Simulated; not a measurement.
# Geometry relaxation of LiAsF$_{6}$ (part 3 of 3)

LiAsF$_{6}$ (8 atoms in the cell); DFT, PBEsol, plane waves, PAW, no spin polarisation; cutoff 420 eV, 4×4×4 k-mesh, Fermi–Dirac smearing of 0.05 eV. The structure derives from a Materials Project entry.

File v_z.tsv:
```
# z_ang	v_es[eV]	v_tot[eV]
# format = dft-planar-average/11
# xc	pbesol
# density_cutoff_ev	1680
# datasets	Li=:simpson_from_first_knot:soft	As=:simpson_from_first_knot:soft:shift=-1129921	F=:simpson_from_first_knot:soft:shift=-301354
# lattice	2.541738529	1.467971944	4.377533204
# lattice	-2.544365855	1.468284222	4.378768109
# lattice	-0.001041372	-2.937275373	4.378453770
# sites	8
# site	3	0.011998178	0.024349199	6.571380407
# site	33	0.013839013	0.024852747	0.004019399
# site	9	0.514238761	1.623331506	7.751085306
# site	9	-1.624349167	-0.339855645	7.751960754
# site	9	1.144736769	-1.211044356	7.750502773
# site	9	1.648365887	0.388537793	5.390833409
# site	9	-1.120725271	1.259738434	5.392299889
# site	9	-0.490228822	-1.574648238	5.391717554
0.000000	3.838284e0	-5.528690e0
0.146456	3.653971e0	-5.743897e0
0.292912	3.049886e0	-6.422901e0
0.439369	2.157529e0	-7.421200e0
0.585825	1.410859e0	-8.278247e0
0.732281	1.052886e0	-8.731056e0
0.878737	9.929434e-1	-8.854651e0
1.025193	1.147633e0	-8.701943e0
1.171650	1.546035e0	-8.210081e0
1.318106	2.086367e0	-7.464269e0
1.464562	2.738365e0	-6.503477e0
1.611018	3.371284e0	-5.491255e0
1.757474	3.915930e0	-4.533236e0
1.903931	4.492887e0	-3.542115e0
2.050387	4.996739e0	-2.657788e0
2.196843	5.317073e0	-2.011344e0
2.343299	5.623259e0	-1.450684e0
2.489755	5.993003e0	-9.272447e-1
2.636212	6.129773e0	-7.539824e-1
2.782668	5.855114e0	-1.110642e0
2.929124	5.495146e0	-1.666254e0
3.075580	5.208150e0	-2.238287e0
3.222036	4.826181e0	-2.968762e0
3.368493	4.267349e0	-3.924504e0
3.514949	3.708609e0	-4.901327e0
3.661405	3.141812e0	-5.872287e0
3.807861	2.479079e0	-6.891875e0
3.954317	1.865051e0	-7.777860e0
4.100774	1.370371e0	-8.434505e0
4.247230	1.057952e0	-8.800575e0
4.393686	9.920493e-1	-8.836391e0
4.540142	1.144444e0	-8.605720e0
4.686598	1.657244e0	-7.990550e0
4.833054	2.506626e0	-7.029365e0
4.979511	3.335240e0	-6.103965e0
5.125967	3.764941e0	-5.615724e0
```

Trajectory as extended XYZ (Å, eV, eV/Å), 11 of the 12 frames kept, from step=1 to step=12:
```
8
Lattice="2.5103 1.4705 4.3768 -2.6026 1.4640 4.4324 -0.0517 -2.9718 4.4171" Properties=species:S:1:pos:R:3:forces:R:3 step=1 energy=-9821.05219 pressure_GPa=-3.48
Li   -0.0626   -0.0372    6.6137   -0.1048   0.0471  -0.0035
As   -0.0079    0.0025    0.0043    1.3779   1.2668  -0.0712
F     0.4197    1.5974    7.7805   -0.1912   0.4199   0.4144
F    -1.6986   -0.3808    7.8024   -0.7679  -0.6217   0.6690
F     1.0431   -1.2307    7.8107    0.0661  -0.0981  -0.0334
F     1.6345    0.3890    5.4118   -0.0885  -0.1123   0.0572
F    -1.1500    1.3024    5.4475   -0.6459  -0.1016  -0.3873
F    -0.5713   -1.5729    5.4516    0.3543  -0.8002  -0.6452
8
Lattice="2.5183 1.4596 4.3734 -2.5809 1.4549 4.4112 -0.0353 -2.9606 4.4077" Properties=species:S:1:pos:R:3:forces:R:3 step=2 energy=-9821.13063 pressure_GPa=-1.76
Li   -0.0504   -0.0410    6.6016   -0.0532   0.0515  -0.0020
As    0.0018    0.0094    0.0037    0.8989   0.9120  -0.0275
F     0.4545    1.5888    7.7676   -0.0888   0.2155   0.1969
F    -1.6849   -0.3710    7.7892   -0.4130  -0.4179   0.3952
F     1.0802   -1.2336    7.7891   -0.0465  -0.0878  -0.0503
F     1.6469    0.3779    5.4004   -0.1345  -0.1030   0.0839
F    -1.1391    1.2814    5.4253   -0.3532  -0.0669  -0.2353
F    -0.5408   -1.5738    5.4271    0.1904  -0.5032  -0.3610
8
Lattice="2.5361 1.4522 4.3735 -2.5648 1.4502 4.3906 -0.0160 -2.9447 4.3962" Properties=species:S:1:pos:R:3:forces:R:3 step=3 energy=-9821.17006 pressure_GPa=0.34
Li   -0.0387   -0.0347    6.5914    0.0375   0.0644  -0.0005
As    0.0174    0.0246    0.0036   -0.0500  -0.0278   0.0046
F     0.4920    1.5919    7.7583   -0.0125  -0.0315  -0.0178
F    -1.6655   -0.3653    7.7798    0.0913   0.0706  -0.1047
F     1.1256   -1.2279    7.7657   -0.0088  -0.0489   0.0183
F     1.6543    0.3795    5.3949   -0.0366  -0.0024  -0.0023
F    -1.1333    1.2566    5.3982    0.0372  -0.0529   0.0406
F    -0.4973   -1.5743    5.4002   -0.0577   0.0287   0.0617
8
Lattice="2.5340 1.4563 4.3743 -2.5672 1.4547 4.3938 -0.0179 -2.9478 4.3964" Properties=species:S:1:pos:R:3:forces:R:3 step=4 energy=-9821.17073 pressure_GPa=0.05
Li   -0.0370   -0.0283    6.5930    0.0304   0.0560  -0.0021
As    0.0168    0.0247    0.0036    0.0082   0.0559   0.0015
F     0.4835    1.5994    7.7616   -0.0032  -0.0194  -0.0099
F    -1.6641   -0.3634    7.7794    0.0050  -0.0065  -0.0086
F     1.1211   -1.2272    7.7682   -0.0069  -0.0209   0.0031
F     1.6484    0.3848    5.3943   -0.0292  -0.0058   0.0085
F    -1.1366    1.2559    5.4024    0.0089  -0.0291   0.0142
F    -0.5000   -1.5758    5.4045   -0.0127  -0.0306  -0.0067
8
Lattice="2.5284 1.4579 4.3653 -2.5566 1.4582 4.3814 -0.0139 -2.9393 4.3811" Properties=species:S:1:pos:R:3:forces:R:3 step=5 energy=-9821.17490 pressure_GPa=0.25
Li   -0.0214   -0.0063    6.5715    0.0198   0.0338  -0.0032
As    0.0155    0.0247    0.0037    0.0023   0.0291   0.0018
F     0.4808    1.5999    7.7418    0.0032   0.0137   0.0125
F    -1.6428   -0.3582    7.7528   -0.0216  -0.0116   0.0135
F     1.1204   -1.2123    7.7422    0.0162  -0.0281   0.0200
F     1.6327    0.3895    5.3839    0.0060   0.0049  -0.0124
F    -1.1303    1.2475    5.3927   -0.0136   0.0002  -0.0098
F    -0.4914   -1.5675    5.3905   -0.0122  -0.0419  -0.0225
8
Lattice="2.5372 1.4698 4.3766 -2.5606 1.4698 4.3899 -0.0116 -2.9495 4.3866" Properties=species:S:1:pos:R:3:forces:R:3 step=7 energy=-9821.17198 pressure_GPa=0.00
Li   -0.0039    0.0195    6.5809    0.0005   0.0009  -0.0004
As    0.0139    0.0250    0.0040    0.0000  -0.0004  -0.0005
F     0.4851    1.6212    7.7641    0.0001   0.0000   0.0002
F    -1.6430   -0.3591    7.7690    0.0001   0.0002  -0.0002
F     1.1316   -1.2135    7.7565    0.0001  -0.0002   0.0000
F     1.6359    0.3992    5.3921   -0.0002  -0.0003   0.0001
F    -1.1387    1.2536    5.4045   -0.0002   0.0001   0.0004
F    -0.4922   -1.5811    5.3968   -0.0004  -0.0001   0.0004
8
Lattice="2.5372 1.4698 4.3766 -2.5606 1.4698 4.3899 -0.0116 -2.9495 4.3866" Properties=species:S:1:pos:R:3:forces:R:3 step=8 energy=-9821.16610 pressure_GPa=-0.12
Li   -0.0039    0.0195    6.5809    0.0004   0.0008  -0.0004
As    0.0139    0.0250    0.0040    0.0001  -0.0005  -0.0005
F     0.4851    1.6212    7.7641    0.0001   0.0004   0.0004
F    -1.6430   -0.3591    7.7690   -0.0003  -0.0002   0.0002
F     1.1316   -1.2135    7.7565    0.0003  -0.0002   0.0002
F     1.6359    0.3992    5.3921    0.0002   0.0002  -0.0003
F    -1.1387    1.2536    5.4045   -0.0004   0.0001   0.0002
F    -0.4922   -1.5811    5.3968   -0.0003  -0.0005   0.0002
8
Lattice="2.5416 1.4686 4.3766 -2.5494 1.4695 4.3806 -0.0031 -2.9415 4.3797" Properties=species:S:1:pos:R:3:forces:R:3 step=9 energy=-9821.16868 pressure_GPa=-0.02
Li    0.0083    0.0232    6.5724    0.0001   0.0001   0.0000
As    0.0138    0.0249    0.0040    0.0002  -0.0001   0.0000
F     0.5053    1.6227    7.7534    0.0008   0.0000  -0.0001
F    -1.6280   -0.3467    7.7540   -0.0003   0.0009   0.0002
F     1.1435   -1.2112    7.7503   -0.0005  -0.0005   0.0004
F     1.6448    0.3930    5.3908    0.0001  -0.0007  -0.0002
F    -1.1267    1.2577    5.3946    0.0004   0.0003  -0.0003
F    -0.4885   -1.5763    5.3915   -0.0009   0.0000   0.0002
8
Lattice="2.5416 1.4686 4.3766 -2.5494 1.4695 4.3806 -0.0031 -2.9415 4.3797" Properties=species:S:1:pos:R:3:forces:R:3 step=10 energy=-9821.16649 pressure_GPa=-0.05
Li    0.0083    0.0232    6.5724    0.0001   0.0001   0.0000
As    0.0138    0.0249    0.0040    0.0002  -0.0001   0.0000
F     0.5053    1.6227    7.7534    0.0008   0.0002   0.0000
F    -1.6280   -0.3467    7.7540   -0.0004   0.0008   0.0003
F     1.1435   -1.2112    7.7503   -0.0004  -0.0005   0.0004
F     1.6448    0.3930    5.3908    0.0003  -0.0006  -0.0004
F    -1.1267    1.2577    5.3946    0.0004   0.0004  -0.0004
F    -0.4885   -1.5763    5.3915   -0.0009  -0.0001   0.0001
8
Lattice="2.5417 1.4680 4.3775 -2.5444 1.4683 4.3788 -0.0010 -2.9373 4.3785" Properties=species:S:1:pos:R:3:forces:R:3 step=11 energy=-9821.16770 pressure_GPa=-0.02
Li    0.0120    0.0243    6.5714    0.0000   0.0000   0.0000
As    0.0138    0.0249    0.0040    0.0001   0.0000   0.0000
F     0.5142    1.6233    7.7511   -0.0004   0.0010   0.0009
F    -1.6243   -0.3399    7.7520   -0.0007  -0.0009   0.0007
F     1.1447   -1.2110    7.7505    0.0007  -0.0002   0.0006
F     1.6484    0.3885    5.3908    0.0007   0.0009  -0.0007
F    -1.1207    1.2597    5.3923   -0.0008   0.0002  -0.0006
F    -0.4902   -1.5746    5.3917    0.0004  -0.0010  -0.0009
8
Lattice="2.5417 1.4680 4.3775 -2.5444 1.4683 4.3788 -0.0010 -2.9373 4.3785" Properties=species:S:1:pos:R:3:forces:R:3 step=12 energy=-9821.16638 pressure_GPa=-0.03
Li    0.0120    0.0243    6.5714    0.0000   0.0000   0.0000
As    0.0138    0.0249    0.0040    0.0001   0.0000   0.0000
F     0.5142    1.6233    7.7511   -0.0003   0.0010   0.0009
F    -1.6243   -0.3399    7.7520   -0.0008  -0.0010   0.0008
F     1.1447   -1.2110    7.7505    0.0008  -0.0003   0.0006
F     1.6484    0.3885    5.3908    0.0008   0.0009  -0.0007
F    -1.1207    1.2597    5.3923   -0.0008   0.0003  -0.0007
F    -0.4902   -1.5746    5.3917    0.0003  -0.0011  -0.0010
```

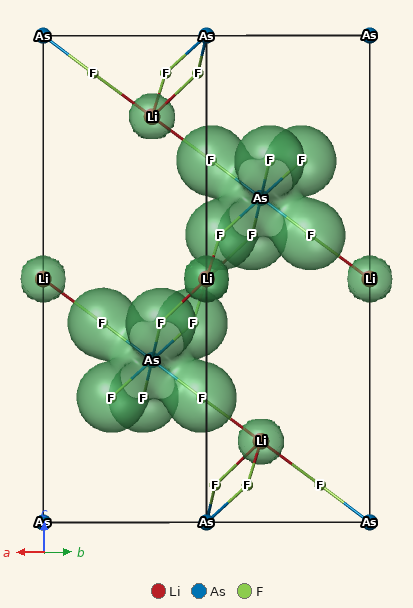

**Figure 1.** Isosurface of the valence charge density (pseudo) at 0.3 e/Å³ (green), seen along [110]. Sticks mark near contacts. The outline is the cell set on symmetry axes. At this value the density breaks into separate islands; it holds about 90 % of the electrons treated as valence (semicore included). It is pinched off along the Li–F (2.05 Å) contacts. On the grid the lowest density along these lines, outside the cores, is 1.1 e/Å³ (As–F, 1.75 Å) and 0.15 e/Å³ (Li–F, 2.05 Å). Core electrons are frozen (PAW), so the fields are smoothed inside the atomic spheres.

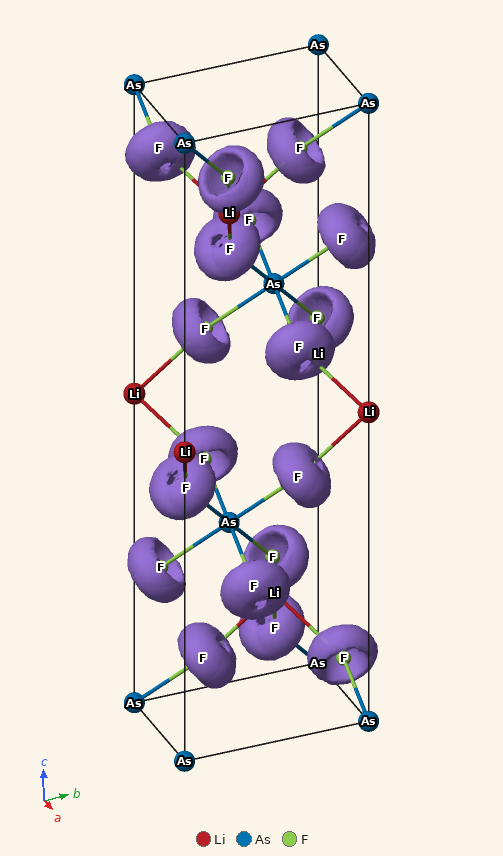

**Figure 2.** Isosurface of the electron localisation function at 0.8 (purple), seen slightly off an axis. Only the valence region is drawn (cores and ρ < 0.01 e/Å³ removed). Sticks mark near contacts. The outline is the cell set on symmetry axes. Along the contacts the grid gives the following. As–F (1.75 Å): the ELF peaks at about 0.75 between the atoms. Li–F (2.05 Å): the ELF is about 0.35 at the midpoint, as expected for two separate closed shells.

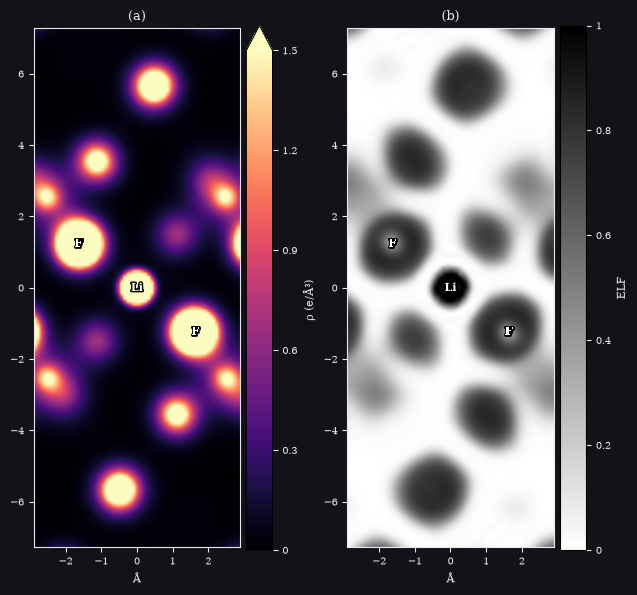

**Figure 3.** (a) valence charge density (pseudo); (b) ELF on the (011) plane of the conventional cell. Li–F (2.05 Å): ρ is about 0.21 e/Å³ halfway; the ELF is about 0.35 at the midpoint (two separate closed shells). Away from the nuclei the density in this plane falls to 0.004 e/Å³ at its lowest. The strong features right at Li lie inside the PAW spheres (semicore, d or f shells) and say nothing about bonding.

This output came from the following input.

Input:
```yaml
crystal:
  lattice:
    - [2.5103272828, 1.4704586742, 4.3767895589]
    - [-2.6026468194, 1.4640207753, 4.4323851269]
    - [-0.0517351523, -2.9718263214, 4.4170697297]
  atoms:
    - { symbol: Li, position: [0.4998114106, 0.4960971152, 0.5042305985] }
    - { symbol: As, position: [-0.0009350583, 0.0021536287, -0.0002561375] }
    - { symbol: F, position: [0.8696425713, 0.6730650992, 0.2243605974] }
    - { symbol: F, position: [0.2327845193, 0.8638734112, 0.6688864844] }
    - { symbol: F, position: [0.6758908089, 0.2339498229, 0.8638002298] }
    - { symbol: F, position: [0.7871059759, 0.1247970506, 0.320032607] }
    - { symbol: F, position: [0.3461879879, 0.7734826796, 0.1140972594] }
    - { symbol: F, position: [0.1363030697, 0.3358275311, 0.762164647] }
kpoints:
  mp_grid: { grid: [4, 4, 4] }
hamiltonian:
  xc: pbesol
scf:
  occupations: { method: fermi_dirac, width: 0.05 }
relax:
  f_tol: 0.01
  cell: {}
  max_steps: 120
output:
  write_density: true
  write_potential: true
  elf: true
  volumetric_format: npy
```

Run as:
```bash
dft run input.yaml --threads 4 --pin off --max-ram 4608MiB --backend cpu --events-out ev --progress --plain --runs-dir out
```

Summary:

- outcome: converged
- space group (tolerance 0.01 Å): P1 (1) → R-3 (148)
- electrons treated: 60
- free energy: −9821.1664 eV
- Fermi energy: 2.678 eV
- gap on the k-point mesh: 5.51 eV
- pressure: −0.03 GPa
- final volume: 98.10 Å³
- largest force (length of the vector) at the end: 0.001 eV/Å
- final cell: a = 5.271 Å, b = 5.273 Å, c = 5.272 Å, α = 57.68°, β = 57.69°, γ = 57.68°
- hardware: 4 threads of Arm Neoverse V1, 24 GiB of memory available, shared host
- wall time: 42 s (CPU time 2.7 min)
- peak memory: 0.46 GiB
